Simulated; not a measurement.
# Geometry relaxation of MoTe2 (part 1 of 3)

System: MoTe2 (slab, 6 atoms in the cell).
Method: DFT PBE, scalar-relativistic, plane waves, PAW, no spin polarisation.

The structure derives from an entry of the Crystallography Open Database.

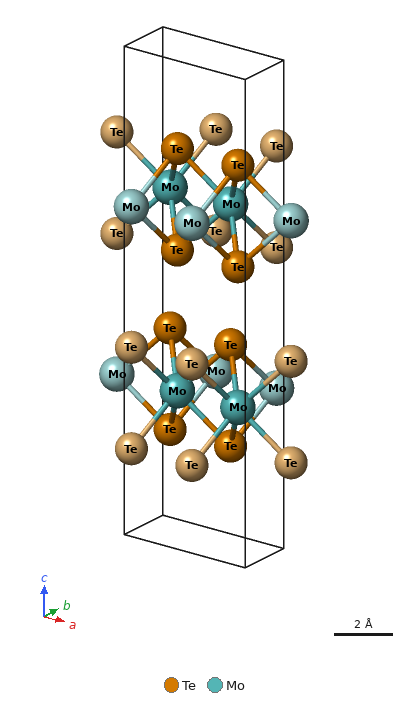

**Figure 1.** The structure as given in the input (ball-and-stick view of the 2 × 1 repeat of the cell, with the vacuum cut short, seen slightly off an axis; neighbours outside the cell are drawn fainter). Near neighbours in the crystal (not all of them lie inside the picture): Te has 3 Mo at 2.72 Å; Mo has 6 Te at 2.72 Å.

## Key numbers

```json
{"quantity": "outcome", "value": "converged"}
{"quantity": "electrons treated", "value": "92"}
{"quantity": "free energy", "value": "−37833.4712 eV"}
{"quantity": "vacuum level above the Fermi level, top face", "value": "4.32 eV"}
{"quantity": "vacuum level above the Fermi level, bottom face", "value": "4.32 eV"}
{"quantity": "Fermi energy", "value": "−4.323 eV"}
{"quantity": "gap on the k-point mesh", "value": "1.06 eV"}
{"quantity": "final volume", "value": "514.34 Å³"}
{"quantity": "vacuum level above the Fermi level (upper face)", "value": "4.32 eV"}
{"quantity": "largest force (length of the vector) at the end", "value": "under 0.001 eV/Å"}
{"quantity": "hardware", "value": "2 threads of Arm Neoverse V2, 24 GiB of memory available, shared host"}
{"quantity": "wall time", "value": "2.1 min (CPU time 4.1 min)"}
{"quantity": "peak memory", "value": "0.92 GiB"}
```

## Input file
```yaml
crystal:
  lattice:
    - [3.5004349963, 0.0, 0.0]
    - [-1.7502174982, 3.0314656311, 0.0]
    - [0.0, 0.0, 46.9720268902]
  atoms:
    - { symbol: Te, position: [0.3333333333, 0.6666666667, 0.388371951] }
    - { symbol: Mo, position: [0.6666666667, 0.3333333333, 0.4270376444] }
    - { symbol: Te, position: [0.3333333333, 0.6666666667, 0.4657438579] }
    - { symbol: Te, position: [0.6666666667, 0.3333333333, 0.5342561421] }
    - { symbol: Mo, position: [0.3333333333, 0.6666666667, 0.5729623556] }
    - { symbol: Te, position: [0.6666666667, 0.3333333333, 0.611628049] }
  periodic: [true, true, false]
basis:
  ecutwfc: 420
kpoints:
  mp_grid: { grid: [9, 9, 1] }
hamiltonian:
  xc: pbe
scf:
  occupations: { method: gaussian, width: 0.02 }
output:
  forces: true
  stress: true
  eigenvalues: true
  write_density: true
  write_potential: true
  elf: true
  volumetric_format: npy
relax:
  adjacent_minimum: "off"
  f_tol: 0.005
  max_steps: 50
  cell: { stress_2d_tol: 0.02 }
```

Run as:
```bash
dft run input.yaml --threads 2 --pin off --max-ram 5120MiB --backend cpu --events-out ev --progress --plain --runs-dir out
```

## What the program printed
```
Engine: dft, aarch64-unknown-linux-gnu
Pseudopotentials: kind: paw
Pseudopotential: Te, paw, valence charge 16, recommended cutoff 420 eV (normal), Te.paw
Pseudopotential: Mo, paw, valence charge 14, recommended cutoff 420 eV (normal), Mo.paw
Functional definition: PBE
  parameter kappa = 0.804
  parameter beta = 0.06672455060314922
  exchange = pbe_x(kappa = kappa, mu = beta*pi^2/3)
  correlation = pbe_c(beta = beta)
Crystal: 6 atoms, lattice volume = 498.441 Å³
Basis set: ecut = 420 eV, 9691 PW (Γ), exchange–correlation on 48×48×640 points (8 copies of the dense FFT grid, shifted against one another)
Bands: 56, of which v1, the nominal top of the filled ones, is band 46 counted from 1 (45 counted from 0)
Symmetry: 12 space group operations
Space group: P-3m1 (ITA 164), of the structure as read, at distance tolerance 7.9e-5 Å
k-points: 12 of 81
Non-local potential: Te, projectors of the file, l = 0: 2, l = 1: 2, l = 2: 2, l = 3: 2
Non-local potential: Mo, projectors of the file, l = 0: 3, l = 1: 2, l = 2: 2, l = 3: 1
PAW form: soft (Blöchl's): semilocal exchange-correlation on the pseudo side does not see the compensation charge
PAW one-centre angular grid: Te, 590 points (default); XC on 64 Gauss nodes
PAW one-centre angular grid: Mo, 590 points (default); XC on 64 Gauss nodes
Initial density: superposition of atomic densities (neutral atoms: chi_scale 0, normalization atom), corrected by the library's trained network
Initial wavefunctions: pseudopotential atomic-orbital guess
Functional: x = pbe(κ = 0.804, μ = 0.2195149727645171), c = pbe(β = 0.06672455060314922)
SCF iter   1: F=—  HF=-37833.372454 eV  |F-HF|=—  |Δ(HF+E_count)|=         —  Δρ=2.62e-3  dr2=1.09e-1  ethr=1.77e-3  ⟨swp⟩=16.8  Hψ=4385  notcnv=0  defer=4
preconditioner: auto → Resta (q_TF=auto, 2.059 Å⁻¹)  ε∞=2.8  [insulator: Δε(μ)=0.878 eV  Ē_g=7.343 eV  σ=0.020 eV  W_gap=1.00  n_scr=30 (ndim 8)  ℏωp=10.0 eV  f_vac=0.693  D(μ)=0.00/eV (n_scr^D=0)  ε∞_Penn≈2.8  vacuum switching on, ρ_ref=3.9e-3 e/Å³]
SCF iter   2: F=—  HF=-37833.387138 eV  |F-HF|=—  |Δ(HF+E_count)|=   1.47e-2  Δρ=2.03e-3  dr2=2.28e-1  ethr=1.18e-4  ⟨swp⟩=4.6  Hψ=1550  notcnv=0  defer=36
SCF iter   3: F=—  HF=-37833.371689 eV  |F-HF|=—  |Δ(HF+E_count)|=   1.54e-2  Δρ=1.07e-3  dr2=3.27e-3  ethr=1.18e-4  ⟨swp⟩=3.7  Hψ=1029  notcnv=0  defer=36
SCF iter   4: F=—  HF=-37833.374586 eV  |F-HF|=—  |Δ(HF+E_count)|=   2.90e-3  Δρ=1.75e-4  dr2=2.83e-4  ethr=3.55e-6  ⟨swp⟩=3.6  Hψ=1272  notcnv=0  defer=36
SCF iter   5: F=—  HF=-37833.374595 eV  |F-HF|=—  |Δ(HF+E_count)|=   9.67e-6  Δρ=1.16e-4  dr2=2.03e-4  ethr=3.07e-7  ⟨swp⟩=3.5  Hψ=1267  notcnv=0  defer=36
SCF iter   6: F=—  HF=-37833.374577 eV  |F-HF|=—  |Δ(HF+E_count)|=   1.79e-5  Δρ=4.21e-5  dr2=6.72e-6  ethr=2.21e-7  ⟨swp⟩=2.3  Hψ=797  notcnv=0  defer=36
SCF iter   7: F=—  HF=-37833.374657 eV  |F-HF|=—  |Δ(HF+E_count)|=   7.91e-5  Δρ=1.39e-5  dr2=1.75e-6  ethr=7.31e-9  ⟨swp⟩=3.6  Hψ=1459  notcnv=0  defer=36
SCF iter   8: F=—  HF=-37833.374657 eV  |F-HF|=—  |Δ(HF+E_count)|=   4.06e-7  Δρ=5.74e-6  dr2=2.55e-7  ethr=1.90e-9  ⟨swp⟩=3.5  Hψ=1477  notcnv=0  defer=36
SCF iter   9: F=-37833.374657 eV  HF=-37833.374657 eV  |F-HF|=1.49e-8  |Δ(HF+E_count)|=   1.93e-7  Δρ=1.31e-6  dr2=1.20e-8  ethr=1.09e-10  ⟨swp⟩=27.7  Hψ=6873  notcnv=0
SCF 1 converged in 9 iterations: F = -37833.374657 eV  dr2 = 1.20e-8
  greatest PAW one-centre occupation: 0.998 electrons in one spin orbital (limit 2), on the Mo atom at site 4 (counted from 0), in its partial waves of l = 0
relax step   1: F+E_penalty+E_count = -37833.37465722 eV  Δ(F+E_penalty+E_count) = +0.000e0 eV  max|allowed force component| = 1.591e-1 eV/Å  Δτ_max = 0.0000 Å  P = +4.324 N/m  Ω = 498.441 Å³  fix = [c, alpha, beta]  reactions: c +0.000 N/m  (9 SCF iters, dr2 threshold 1.00e-7 eV, accepted)
Crystal: 6 atoms, lattice volume = 524.880 Å³
Basis set: ecut = 420 eV, 10117 PW (Γ), exchange–correlation on 48×48×640 points (8 copies of the dense FFT grid, shifted against one another)
Initial density: handed on by an earlier stage of this run
Initial wavefunctions: those handed on with the density
iter 1 solved again at ethr=4.29e-4 eV; its pass at ethr=3.10e-3 eV (dr2=3.95e-1 eV) is discarded
SCF iter   1: F=—  HF=-37833.511845 eV  |F-HF|=—  |Δ(HF+E_count)|=         —  Δρ=8.30e-3  dr2=3.94e-1  ethr=4.29e-4  ⟨swp⟩=3.0  Hψ=4404  notcnv=0
preconditioner: auto → Resta (q_TF=auto, 2.041 Å⁻¹)  ε∞=2.9  [insulator: Δε(μ)=0.941 eV  Ē_g=7.129 eV  σ=0.020 eV  W_gap=1.00  n_scr=60 (ndim 8)  ℏωp=9.7 eV  f_vac=0.686  D(μ)=0.00/eV (n_scr^D=0)  ε∞_Penn≈2.9  vacuum switching on, ρ_ref=3.7e-3 e/Å³]
SCF iter   2: F=—  HF=-37833.478083 eV  |F-HF|=—  |Δ(HF+E_count)|=   3.38e-2  Δρ=4.85e-3  dr2=3.07e-1  ethr=4.29e-4  ⟨swp⟩=4.1  Hψ=1134  notcnv=0
SCF iter   3: F=—  HF=-37833.467441 eV  |F-HF|=—  |Δ(HF+E_count)|=   1.06e-2  Δρ=3.82e-3  dr2=2.11e-1  ethr=3.34e-4  ⟨swp⟩=4.2  Hψ=1270  notcnv=0  defer=6
SCF iter   4: F=—  HF=-37833.448864 eV  |F-HF|=—  |Δ(HF+E_count)|=   1.86e-2  Δρ=7.37e-4  dr2=1.88e-3  ethr=2.30e-4  ⟨swp⟩=2.9  Hψ=1105  notcnv=0  defer=26
SCF iter   5: F=—  HF=-37833.448342 eV  |F-HF|=—  |Δ(HF+E_count)|=   5.22e-4  Δρ=1.65e-4  dr2=3.27e-4  ethr=2.04e-6  ⟨swp⟩=3.9  Hψ=1431  notcnv=0  defer=34
SCF iter   6: F=—  HF=-37833.448486 eV  |F-HF|=—  |Δ(HF+E_count)|=   1.44e-4  Δρ=9.79e-5  dr2=2.39e-4  ethr=3.56e-7  ⟨swp⟩=2.9  Hψ=1218  notcnv=0  defer=34
SCF iter   7: F=—  HF=-37833.448469 eV  |F-HF|=—  |Δ(HF+E_count)|=   1.72e-5  Δρ=4.20e-5  dr2=2.07e-5  ethr=2.60e-7  ⟨swp⟩=2.9  Hψ=864  notcnv=0  defer=34
SCF iter   8: F=—  HF=-37833.448471 eV  |F-HF|=—  |Δ(HF+E_count)|=   2.09e-6  Δρ=8.70e-6  dr2=8.57e-7  ethr=2.25e-8  ⟨swp⟩=3.0  Hψ=1046  notcnv=0  defer=34
iter 9 did not close the SCF: its close was put off until two iterations running show no level that it waits for move by more than its bar (scf_convergence_deferred on its scf_iter line)
SCF iter   9: F=-37833.448471 eV  HF=-37833.448471 eV  |F-HF|=1.98e-8  |Δ(HF+E_count)|=   4.67e-7  Δρ=2.82e-6  dr2=1.17e-7  ethr=6.52e-10  ⟨swp⟩=26.8  Hψ=7040  notcnv=0
iter 10 did not close the SCF: its close was put off until two iterations running show no level that it waits for move by more than its bar (scf_convergence_deferred on its scf_iter line)
SCF iter  10: F=-37833.448472 eV  HF=-37833.448472 eV  |F-HF|=9.46e-11  |Δ(HF+E_count)|=   5.24e-8  Δρ=7.50e-7  dr2=8.04e-9  ethr=1.28e-10  ⟨swp⟩=11.1  Hψ=4768  notcnv=0
SCF iter  11: F=-37833.448472 eV  HF=-37833.448472 eV  |F-HF|=7.57e-10  |Δ(HF+E_count)|=   5.25e-9  Δρ=1.80e-7  dr2=2.30e-10  ethr=8.74e-12  ⟨swp⟩=9.7  Hψ=4279  notcnv=0
SCF 2 converged in 11 iterations: F = -37833.448472 eV  dr2 = 2.30e-10
relax step   2: F+E_penalty+E_count = -37833.44847154 eV  Δ(F+E_penalty+E_count) = -7.381e-2 eV  max|allowed force component| = 4.842e-2 eV/Å  Δτ_max = 0.1942 Å  P = -1.852 N/m  Ω = 524.880 Å³  energy of the carried Pulay correction = -1.507e-3 eV  fix = [c, alpha, beta]  reactions: c -0.000 N/m  (11 SCF iters, dr2 threshold 6.00e-7 eV, accepted)
Crystal: 6 atoms, lattice volume = 509.811 Å³
Basis set: ecut = 420 eV, 9883 PW (Γ), exchange–correlation on 48×48×640 points (8 copies of the dense FFT grid, shifted against one another)
iter 1 solved again at ethr=3.52e-4 eV; its pass at ethr=3.10e-3 eV (dr2=3.24e-1 eV) is discarded
SCF iter   1: F=—  HF=-37833.530730 eV  |F-HF|=—  |Δ(HF+E_count)|=         —  Δρ=8.49e-3  dr2=3.26e-1  ethr=3.52e-4  ⟨swp⟩=2.8  Hψ=4729  notcnv=0
preconditioner: auto → Resta (q_TF=auto, 2.051 Å⁻¹)  ε∞=2.9  [insulator: Δε(μ)=1.098 eV  Ē_g=7.225 eV  σ=0.020 eV  W_gap=1.00  n_scr=36 (ndim 8)  ℏωp=9.9 eV  f_vac=0.677  D(μ)=0.00/eV (n_scr^D=0)  ε∞_Penn≈2.9  vacuum switching on, ρ_ref=3.8e-3 e/Å³]
SCF iter   2: F=—  HF=-37833.484174 eV  |F-HF|=—  |Δ(HF+E_count)|=   4.66e-2  Δρ=4.12e-3  dr2=1.81e-1  ethr=3.52e-4  ⟨swp⟩=3.9  Hψ=1160  notcnv=0
SCF iter   3: F=—  HF=-37833.497308 eV  |F-HF|=—  |Δ(HF+E_count)|=   1.31e-2  Δρ=3.29e-3  dr2=3.90e-1  ethr=1.97e-4  ⟨swp⟩=5.1  Hψ=1352  notcnv=0
SCF iter   4: F=—  HF=-37833.467900 eV  |F-HF|=—  |Δ(HF+E_count)|=   2.94e-2  Δρ=7.69e-4  dr2=1.80e-3  ethr=1.97e-4  ⟨swp⟩=4.0  Hψ=1163  notcnv=0  defer=12
SCF iter   5: F=—  HF=-37833.467344 eV  |F-HF|=—  |Δ(HF+E_count)|=   5.57e-4  Δρ=2.78e-4  dr2=1.18e-3  ethr=1.96e-6  ⟨swp⟩=4.5  Hψ=1677  notcnv=0  defer=18
SCF iter   6: F=—  HF=-37833.467240 eV  |F-HF|=—  |Δ(HF+E_count)|=   1.03e-4  Δρ=1.23e-4  dr2=1.50e-4  ethr=1.28e-6  ⟨swp⟩=2.7  Hψ=777  notcnv=0  defer=18
SCF iter   7: F=—  HF=-37833.467342 eV  |F-HF|=—  |Δ(HF+E_count)|=   1.02e-4  Δρ=4.86e-5  dr2=1.33e-5  ethr=1.63e-7  ⟨swp⟩=2.8  Hψ=908  notcnv=0  defer=18
SCF iter   8: F=—  HF=-37833.467347 eV  |F-HF|=—  |Δ(HF+E_count)|=   4.97e-6  Δρ=7.37e-6  dr2=6.05e-7  ethr=1.44e-8  ⟨swp⟩=3.2  Hψ=1105  notcnv=0  defer=18
iter 9 did not close the SCF: its close was put off until two iterations running show no level that it waits for move by more than its bar (scf_convergence_deferred on its scf_iter line)
SCF iter   9: F=-37833.467347 eV  HF=-37833.467347 eV  |F-HF|=2.71e-8  |Δ(HF+E_count)|=   4.79e-7  Δρ=1.78e-6  dr2=2.36e-8  ethr=6.52e-10  ⟨swp⟩=24.1  Hψ=6912  notcnv=0
iter 10 did not close the SCF: its close was put off until two iterations running show no level that it waits for move by more than its bar (scf_convergence_deferred on its scf_iter line)
SCF iter  10: F=-37833.467347 eV  HF=-37833.467347 eV  |F-HF|=1.85e-9  |Δ(HF+E_count)|=   3.41e-8  Δρ=5.49e-7  dr2=2.31e-9  ethr=2.56e-11  ⟨swp⟩=11.1  Hψ=4896  notcnv=0
SCF iter  11: F=-37833.467347 eV  HF=-37833.467347 eV  |F-HF|=4.87e-10  |Δ(HF+E_count)|=   3.04e-9  Δρ=1.76e-7  dr2=1.64e-10  ethr=2.51e-12  ⟨swp⟩=9.2  Hψ=4553  notcnv=0
SCF 3 converged in 11 iterations: F = -37833.467347 eV  dr2 = 1.64e-10
relax step   3: F+E_penalty+E_count = -37833.46734744 eV  Δ(F+E_penalty+E_count) = -1.888e-2 eV  max|allowed force component| = 2.598e-2 eV/Å  Δτ_max = 0.1949 Å  P = +0.965 N/m  Ω = 509.811 Å³  energy of the carried Pulay correction = -6.576e-4 eV  fix = [c, alpha, beta]  reactions: c +0.000 N/m  (11 SCF iters, dr2 threshold 6.00e-7 eV, accepted)
Crystal: 6 atoms, lattice volume = 513.852 Å³
Basis set: ecut = 420 eV, 9907 PW (Γ), exchange–correlation on 48×48×640 points (8 copies of the dense FFT grid, shifted against one another)
iter 1 solved again at ethr=3.13e-6 eV; its pass at ethr=3.10e-3 eV (dr2=2.88e-3 eV) is discarded
SCF iter   1: F=—  HF=-37833.470242 eV  |F-HF|=—  |Δ(HF+E_count)|=         —  Δρ=6.58e-4  dr2=2.99e-3  ethr=3.13e-6  ⟨swp⟩=4.2  Hψ=3971  notcnv=0
preconditioner: auto → Resta (q_TF=auto, 2.048 Å⁻¹)  ε∞=2.9  [insulator: Δε(μ)=1.054 eV  Ē_g=7.179 eV  σ=0.020 eV  W_gap=1.00  n_scr=48 (ndim 8)  ℏωp=9.8 eV  f_vac=0.679  D(μ)=0.00/eV (n_scr^D=0)  ε∞_Penn≈2.9  vacuum switching on, ρ_ref=3.7e-3 e/Å³]
SCF iter   2: F=—  HF=-37833.469938 eV  |F-HF|=—  |Δ(HF+E_count)|=   3.04e-4  Δρ=3.90e-4  dr2=2.16e-3  ethr=3.13e-6  ⟨swp⟩=3.0  Hψ=1029  notcnv=0
SCF iter   3: F=—  HF=-37833.469861 eV  |F-HF|=—  |Δ(HF+E_count)|=   7.68e-5  Δρ=3.01e-4  dr2=1.48e-3  ethr=2.35e-6  ⟨swp⟩=2.9  Hψ=1092  notcnv=0
SCF iter   4: F=—  HF=-37833.469726 eV  |F-HF|=—  |Δ(HF+E_count)|=   1.35e-4  Δρ=7.22e-5  dr2=1.70e-5  ethr=1.61e-6  ⟨swp⟩=2.5  Hψ=954  notcnv=0
SCF iter   5: F=—  HF=-37833.469815 eV  |F-HF|=—  |Δ(HF+E_count)|=   8.90e-5  Δρ=2.09e-5  dr2=1.64e-5  ethr=1.84e-8  ⟨swp⟩=3.8  Hψ=1484  notcnv=0
SCF iter   6: F=—  HF=-37833.469814 eV  |F-HF|=—  |Δ(HF+E_count)|=   9.23e-7  Δρ=1.28e-5  dr2=2.09e-6  ethr=1.78e-8  ⟨swp⟩=2.1  Hψ=741  notcnv=0
SCF iter   7: F=-37833.469814 eV  HF=-37833.469814 eV  |F-HF|=2.59e-7  |Δ(HF+E_count)|=   2.87e-8  Δρ=5.39e-6  dr2=3.74e-7  ethr=6.03e-10  ⟨swp⟩=19.8  Hψ=6655  notcnv=0
SCF 4 converged in 7 iterations: F = -37833.469814 eV  dr2 = 3.74e-7
relax step   4: F+E_penalty+E_count = -37833.46981389 eV  Δ(F+E_penalty+E_count) = -2.466e-3 eV  max|allowed force component| = 8.828e-3 eV/Å  Δτ_max = 0.0163 Å  P = +0.121 N/m  Ω = 513.852 Å³  energy of the carried Pulay correction = -8.877e-4 eV  fix = [c, alpha, beta]  reactions: c +0.000 N/m  (7 SCF iters, dr2 threshold 5.55e-7 eV, accepted)
Crystal: 6 atoms, lattice volume = 514.491 Å³
Basis set: ecut = 420 eV, 9931 PW (Γ), exchange–correlation on 48×48×640 points (8 copies of the dense FFT grid, shifted against one another)
iter 1 solved again at ethr=7.64e-6 eV; its pass at ethr=3.10e-3 eV (dr2=7.03e-3 eV) is discarded
```
